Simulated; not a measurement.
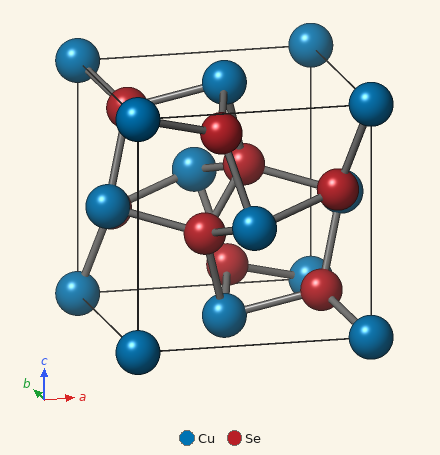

We look at a ball-and-stick model of the crystal slightly off an axis. The frame is the conventional unit cell; atoms at its boundary are shown with their periodic copies.

The composition is CuSe₂.

Give the prototype.

Pyrite.

To which atoms is each Se bonded?

Three Cu and one Se in a distorted tetrahedral arrangement.

In how many dimensions do the bonds extend?

The bonds build a three-dimensional framework.

It goes back to a structure listed in the Materials Project, with elements exchanged, so it need not be a known form of the compound. This is the structure after a relaxation with DFT PBEsol, scalar-relativistic, plane waves, PAW.

Cost: the PBEsol cell relaxation behind this (12 atoms in its input) took 2.4 min of wall time on 2 threads of AMD EPYC (Zen 3), with a peak memory of 0.93 GiB. The host was shared, so the time is rough. The program was a development build.
